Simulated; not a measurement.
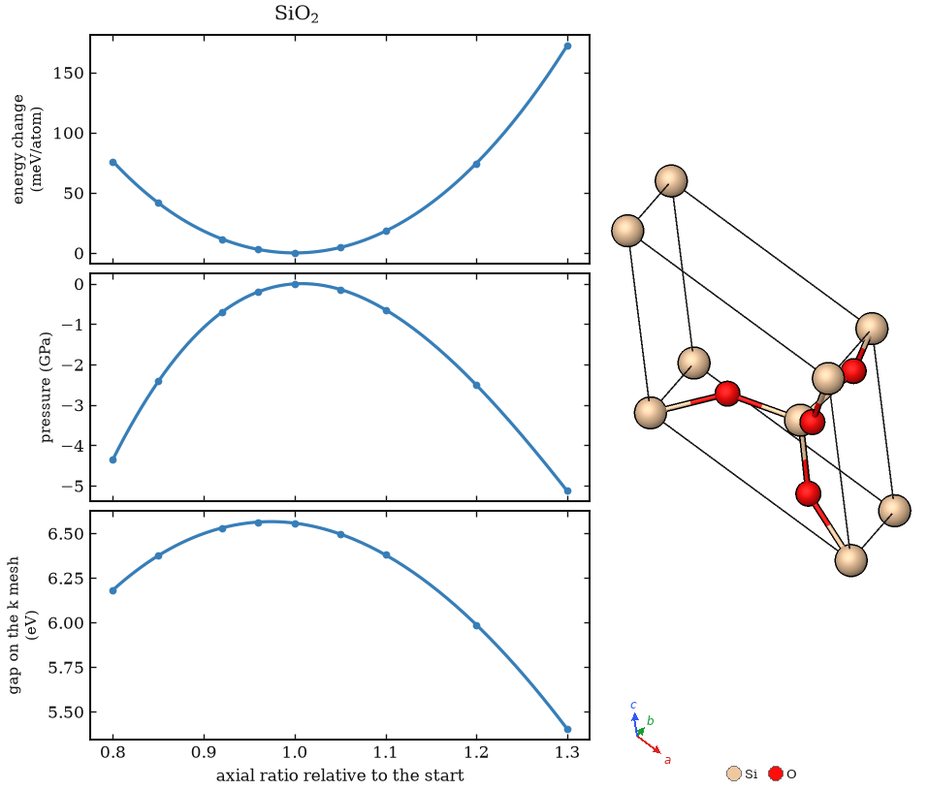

The plot gives the computed energy change, pressure and gap on the k mesh against relative axial ratio for SiO₂, space group I-42d (No. 122). The cell is drawn beside the plot.

Structure:
```xyz
6
Lattice="-2.4732 2.4732 3.6564 2.4732 -2.4732 3.6564 2.4732 2.4732 -3.6564" Properties=species:S:1:pos:R:3 pbc="T T T"
Si    0.0000    0.0000    0.0000
Si    0.0000    2.4732    1.8282
O     1.2366    2.9588    2.7423
O     0.4856    1.2366    0.9141
O    -1.2366    1.9877    2.7423
O    -0.4856    3.7099    0.9141
```

Method: deformation of a crystal at fixed volume, lengths along the axis scaled against those across it, fractional coordinates fixed, by plane-wave density functional theory with PAW datasets, free energies less that of the undisturbed cell, pressure positive in compression; scalar-relativistic. Level: r2SCAN, no spin polarisation.

wave cutoff 500 eV; k mesh 8×8×8; occupations Gaussian; smearing width 0.05 eV; k shift (0, 0, 0) (mesh steps); start relaxed; path tetragonal; axis direction (0, 0, 1) (Cartesian unit vector).

Where does the curve of the energy change have its lowest point?

The lowest computed point is at relative axial ratio 1.00 (0 meV/atom), and no other minimum shows.

What does the pressure do across the range?

It goes from −4.347 GPa at relative axial ratio 0.80 to −5.129 GPa at 1.30, not monotonically, with a high of −0.003 GPa at 1.00.

Limits of the calculation: the atomic fractions, and in a volume scan the shape, are frozen while scaling, which makes layered, chain and framework solids too stiff.

The computed values:

| axial ratio relative to the start | energy change (meV/atom) | pressure (GPa) | gap on the k mesh (eV) |
| --- | --- | --- | --- |
| 0.80 | 76 | −4.347 | 6.182 |
| 0.85 | 42 | −2.416 | 6.375 |
| 0.92 | 12 | −0.704 | 6.530 |
| 0.96 | 3 | −0.200 | 6.563 |
| 1.00 | 0 | −0.003 | 6.557 |
| 1.05 | 4 | −0.140 | 6.496 |
| 1.10 | 18 | −0.645 | 6.379 |
| 1.20 | 74 | −2.507 | 5.987 |
| 1.30 | 172 | −5.129 | 5.403 |

Time and hardware: 9 of the runs behind this (r2SCAN single point; inputs of 6 atoms) took 41 to 64 s of wall time each (median 48 s), on one thread of Intel Xeon at 2.5 GHz (Skylake/Cascade Lake). Launch command: `dft run input.yaml --threads 1 --pin off --max-ram 2560MiB --backend cpu --events-out ev --progress --plain --runs-dir out`. The hosts were shared, and the program was a development build.
